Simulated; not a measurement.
# Run report: ZrN, band-structure calculation (part 2 of 2)

The same run, continued: ZrN (Fm-3m, 2 atoms in the cell); DFT, PBE, PAW with the program's default frozen-core files, scalar-relativistic, no spin polarisation; cutoff 420 eV, 9×9×9 k-mesh, Fermi–Dirac smearing of 0.01 eV. The structure derives from an entry of the Crystallography Open Database. It belongs to a series of runs on one base structure; here: PAW files in place of LAPW.

Geometry of the input (Å; fractional positions):
```
0.0000  2.2842  2.2842
2.2842  0.0000  2.2842
2.2842  2.2842  0.0000
Zr 0.0000  0.0000  0.0000
N  0.5000  0.5000  0.5000
```

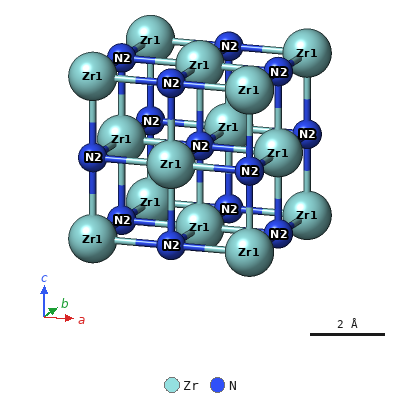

Figure 1. The input geometry (ball-and-stick view of the cell 4 times as large as that of the calculation, set on its symmetry axes, seen slightly off an axis; atoms are numbered from 1 in the order of the input).

What the program printed, continued:
```
--- Stress (GPa, compression-positive) ---
        4.440976       0.000000       0.000000
        0.000000       4.440976      -0.000000
        0.000000       0.000000       4.440976
  P = ⅓ Tr σ = 4.4410 GPa (44.410 kbar)
--- PAW observables at the nuclei: V_zz in 10²¹ V/m², potentials from the cell's mean, atoms counted from 1 ---
  atom   1  Zr V_zz =    +0.000000   η = 0.0000   by run symmetry: forbidden
            electrostatic potential = -5931.628781 V   contact ρ = 490515.423758 e/Å³
  atom   2  N  V_zz =    +0.000000   η = 0.0000   by run symmetry: forbidden
            electrostatic potential = -524.097982 V   contact ρ = 1414.912659 e/Å³
--- Band table (eV; the first three rows and the last of 35) ---
  k-point 0: bands = ["-31.6705", "-9.2821", "-9.2821", "-9.2821", "1.5525", "15.2079", "15.2079", "15.2079", "17.4815", "17.4815", "17.4815", "19.4935", "19.4935"]
  k-point 1: bands = ["-31.6533", "-9.4394", "-9.2936", "-9.2936", "1.8051", "14.2631", "14.5603", "14.5603", "17.7891", "17.8383", "17.8383", "20.3583", "20.3583"]
  k-point 2: bands = ["-31.6096", "-9.8156", "-9.3223", "-9.3223", "2.4451", "12.6202", "13.4888", "13.4888", "18.3369", "18.7053", "18.7053", "22.1715", "22.1715"]
  k-point 34: bands = ["-31.4769", "-10.0430", "-9.8885", "-9.6668", "2.7305", "12.2903", "13.0631", "13.1442", "18.3703", "19.5724", "22.3734", "22.6283", "24.0665"]
--- Löwdin populations: 2 sites ---
  site symbol       q [e]
     0     Zr     11.2344
     1      N      5.7029
  spilling = 0.003688 (of n_electrons = 17.000000)
--- Bader charges: 2 sites ---
  site symbol  charge [e]  shift [e]
     0     Zr      1.8882     0.0010
     1      N     -1.8882     0.0010
  estimated error of the sums over rays = 5.3e-4 e
```

File dos.tsv:
```
# E-E_F[eV]	g_bin_mean(E)[states/eV]	N(E)
# format = dft-dos/2
# fermi_ev = 17.858111
# fermi_mp_grid = 9 9 9
# fermi_mp_shift = 0 0 0
# tetrahedron_fermi_ev = 17.955128
# g_bin_mean(E): the states in a bin one row spacing wide, centred on E, divided by that spacing. States that the method places at a single energy (under output.dos.method: tetrahedron, those of a tetrahedron whose four corners have one energy) are counted whole in the row whose bin holds that energy (on the edge of two bins, in the lower row). The sum of g_bin_mean over a run of rows, times the row spacing, is the number of states from half a spacing under the first of them to half a spacing over the last (a plain sum, not the trapezoid rule).
-14.000000	0.000000e0	1.000000e1
-13.800000	0.000000e0	1.000000e1
-13.600000	0.000000e0	1.000000e1
-13.400000	0.000000e0	1.000000e1
-13.200000	0.000000e0	1.000000e1
-13.000000	0.000000e0	1.000000e1
-12.800000	0.000000e0	1.000000e1
-12.600000	0.000000e0	1.000000e1
-12.400000	0.000000e0	1.000000e1
-12.200000	0.000000e0	1.000000e1
-12.000000	0.000000e0	1.000000e1
-11.800000	0.000000e0	1.000000e1
-11.600000	0.000000e0	1.000000e1
-11.400000	0.000000e0	1.000000e1
-11.200000	0.000000e0	1.000000e1
-11.000000	0.000000e0	1.000000e1
-10.800000	0.000000e0	1.000000e1
-10.600000	0.000000e0	1.000000e1
-10.400000	0.000000e0	1.000000e1
-10.200000	0.000000e0	1.000000e1
-10.000000	0.000000e0	1.000000e1
-9.800000	0.000000e0	1.000000e1
-9.600000	0.000000e0	1.000000e1
-9.400000	0.000000e0	1.000000e1
-9.200000	0.000000e0	1.000000e1
-9.000000	0.000000e0	1.000000e1
-8.800000	0.000000e0	1.000000e1
-8.600000	0.000000e0	1.000000e1
-8.400000	0.000000e0	1.000000e1
-8.200000	0.000000e0	1.000000e1
-8.000000	0.000000e0	1.000000e1
-7.800000	0.000000e0	1.000000e1
-7.600000	2.088241e-2	1.000000e1
-7.400000	1.873516e-1	1.001995e1
-7.200000	3.091831e-1	1.006935e1
-7.000000	4.658192e-1	1.014502e1
-6.800000	7.431797e-1	1.026105e1
-6.600000	1.073056e0	1.044729e1
-6.400000	1.106673e0	1.066654e1
-6.200000	1.216721e0	1.090593e1
-6.000000	1.208883e0	1.115539e1
-5.800000	9.158593e-1	1.136398e1
-5.600000	1.375863e0	1.155258e1
-5.400000	2.241462e0	1.192323e1
-5.200000	2.761565e0	1.245232e1
-5.000000	3.135600e0	1.301999e1
-4.800000	3.805768e0	1.374349e1
-4.600000	2.661234e0	1.440927e1
-4.400000	1.962120e0	1.485301e1
-4.200000	1.460377e0	1.520005e1
-4.000000	1.101862e0	1.544611e1
-3.800000	9.301266e-1	1.564678e1
-3.600000	6.956939e-1	1.581506e1
-3.400000	3.889070e-1	1.592141e1
-3.200000	1.662972e-1	1.597488e1
-3.000000	6.985237e-2	1.599486e1
-2.800000	5.453100e-2	1.600616e1
-2.600000	7.844053e-2	1.601868e1
-2.400000	1.186710e-1	1.603826e1
-2.200000	1.589835e-1	1.606620e1
-2.000000	1.941725e-1	1.610154e1
-1.800000	2.315914e-1	1.614398e1
-1.600000	2.719181e-1	1.619432e1
-1.400000	3.125746e-1	1.625277e1
-1.200000	3.539059e-1	1.631938e1
-1.000000	3.953086e-1	1.639438e1
-0.800000	4.448763e-1	1.647789e1
-0.600000	4.998840e-1	1.657248e1
-0.400000	5.601325e-1	1.667819e1
-0.200000	6.302196e-1	1.679706e1
0.000000	7.014199e-1	1.693024e1
0.200000	7.527394e-1	1.707667e1
0.400000	7.931976e-1	1.723082e1
0.600000	8.454492e-1	1.739525e1
0.800000	9.462242e-1	1.757321e1
1.000000	9.030692e-1	1.775978e1
1.200000	7.558182e-1	1.792821e1
1.400000	6.948362e-1	1.807220e1
1.600000	6.551508e-1	1.820680e1
1.800000	8.347756e-1	1.835153e1
2.000000	9.243918e-1	1.852740e1
2.200000	1.148478e0	1.873062e1
2.400000	1.540617e0	1.899445e1
2.600000	1.787043e0	1.933722e1
2.800000	2.000881e0	1.971254e1
3.000000	2.251729e0	2.013428e1
3.200000	2.171376e0	2.059283e1
3.400000	1.980505e0	2.100482e1
3.600000	1.911073e0	2.139167e1
3.800000	1.680493e0	2.176154e1
4.000000	1.549170e0	2.206654e1
4.200000	1.831436e0	2.241233e1
4.400000	1.609987e0	2.276010e1
4.600000	1.186491e0	2.304142e1
4.800000	1.556907e0	2.330983e1
5.000000	1.450534e0	2.360723e1
5.200000	1.542572e0	2.391215e1
5.400000	1.460783e0	2.421117e1
5.600000	1.397784e0	2.449233e1
5.800000	9.959686e-1	2.476640e1
6.000000	6.770822e-1	2.489918e1
6.200000	7.655228e-1	2.504647e1
6.400000	7.569641e-1	2.519728e1
6.600000	7.570040e-1	2.535078e1
6.800000	7.516375e-1	2.549896e1
7.000000	7.516068e-1	2.565312e1
7.200000	6.164823e-1	2.579103e1
7.400000	4.563150e-1	2.589977e1
7.600000	2.723682e-1	2.597016e1
7.800000	2.457064e-2	2.599959e1
8.000000	0.000000e0	2.600000e1
```

File populations.tsv:
```
# site	symbol	l	j	q
# orbitals = lowdin
# n_electrons = 17.000000
# spilling = 0.003688
0	Zr	0_4S	-	1.928058
0	Zr	0_5S	-	0.432287
0	Zr	1_4P	-	5.978484
0	Zr	2_4D	-	2.895546
1	N	0_2S	-	1.499747
1	N	1_2P	-	4.203190
```

File rho_z.tsv:
```
# z_ang	rho[e/angstrom^3]
# format = dft-planar-average/11
# lattice	0.000000000	2.284230000	2.284230000
# lattice	2.284230000	0.000000000	2.284230000
# lattice	2.284230000	2.284230000	0.000000000
# sites	2
# site	40	0.000000000	0.000000000	0.000000000
# site	7	2.284230000	2.284230000	2.284230000
0.000000	9.603556e-1
0.134600	9.517565e-1
0.269199	9.206013e-1
0.403799	8.583190e-1
0.538398	7.674959e-1
0.672998	6.675126e-1
0.807597	5.861792e-1
0.942197	5.457619e-1
1.076796	5.518147e-1
1.211396	5.898455e-1
1.345995	6.345271e-1
1.480595	6.658873e-1
1.615195	6.765734e-1
1.749794	6.658873e-1
1.884394	6.345271e-1
2.018993	5.898455e-1
2.153593	5.518147e-1
2.288192	5.457619e-1
2.422792	5.861792e-1
2.557391	6.675126e-1
2.691991	7.674959e-1
2.826590	8.583190e-1
2.961190	9.206013e-1
3.095790	9.517565e-1
```

File v_z.tsv:
```
# z_ang	v_es[eV]	v_tot[eV]
# format = dft-planar-average/11
# xc	pbe
# density_cutoff_ev	1680
# datasets	Zr=:simpson_from_first_knot:soft	N=:simpson_from_first_knot:soft
# lattice	0.000000000	2.284230000	2.284230000
# lattice	2.284230000	0.000000000	2.284230000
# lattice	2.284230000	2.284230000	0.000000000
# sites	2
# site	40	0.000000000	0.000000000	0.000000000
# site	7	2.284230000	2.284230000	2.284230000
0.000000	-1.042188e0	-1.435926e1
0.134600	-6.605525e-1	-1.394794e1
0.269199	4.441253e-1	-1.274290e1
0.403799	2.154853e0	-1.085025e1
0.538398	4.303010e0	-8.459480e0
0.672998	6.616192e0	-5.892017e0
0.807597	8.574558e0	-3.717822e0
0.942197	9.771805e0	-2.370805e0
1.076796	1.014014e1	-1.921188e0
1.211396	9.897615e0	-2.146261e0
1.345995	9.412022e0	-2.670758e0
1.480595	8.993490e0	-3.152012e0
1.615195	8.834726e0	-3.341554e0
1.749794	8.993490e0	-3.152012e0
1.884394	9.412022e0	-2.670758e0
2.018993	9.897615e0	-2.146261e0
2.153593	1.014014e1	-1.921188e0
2.288192	9.771805e0	-2.370805e0
2.422792	8.574558e0	-3.717822e0
2.557391	6.616192e0	-5.892017e0
2.691991	4.303010e0	-8.459480e0
2.826590	2.154853e0	-1.085025e1
2.961190	4.441253e-1	-1.274290e1
3.095790	-6.605525e-1	-1.394794e1
```

Summary:

```csv
quantity,value
outcome,converged
space group (tolerance 0.01 Å),Fm-3m (225)
electrons treated,17
free energy,−4571.3079 eV
Fermi energy,17.858 eV
pressure,4.44 GPa
field gradient V_zz (10²¹ V/m²),zero at all sites
electronic character,metal
largest force (length of the vector),under 0.001 eV/Å
hardware,"1 thread of Arm Neoverse V2, 112 GiB of memory available, shared host"
wall time,11 s
peak memory,0.33 GiB
```

Notes:

The program warns: the field gradients leave out spin–orbit coupling. The cell holds an odd number of electrons but the run has no spin polarisation.
